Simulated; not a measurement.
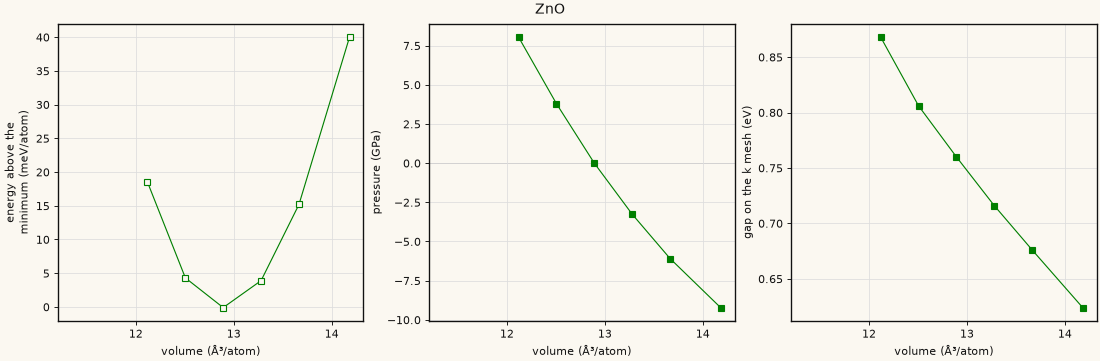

The plot gives the computed energy above the minimum, pressure and gap on the k mesh against volume for ZnO, space group P4_2/mnm (No. 136).

Cell as given: a = 5.608 Å, b = 5.608 Å, c = 3.280 Å, α = 90.00°, β = 90.00°, γ = 90.00°; 8 atoms.

Method: third-order Birch-Murnaghan fit to density functional energies at scaled volumes of the given relaxed cell, shape and atoms relaxed at each volume (as far as symmetry leaves them free); energies count from the fitted minimum; plane waves with PAW datasets, Γ-centred k mesh. Level: PBE, no spin polarisation.

wave cutoff 420 eV; k mesh 6×6×8; occupations Gaussian; smearing width 0.02 eV.

The points at volume 11.345 Å³/atom and 11.732 Å³/atom are left out of the plot. What values does the calculation give there?

```
volume (Å³/atom)  energy above the minimum (meV/atom)  pressure (GPa)  gap on the k mesh (eV)
          11.345                                 78.6           16.61                   1.096
          11.732                                 43.2           12.54                   0.967
```

Wall time of the runs with 8 atoms in the input, where recorded: PBE fixed-volume relaxation (7 runs), 63 s to 2.9 min each; PBE cell relaxation, 2.9 min. They ran on one thread of Arm Neoverse V1 or Intel Xeon at 2.5 GHz (Skylake/Cascade Lake). Each time covers all that its run computed. The hosts were shared with other jobs. The program was a development build.
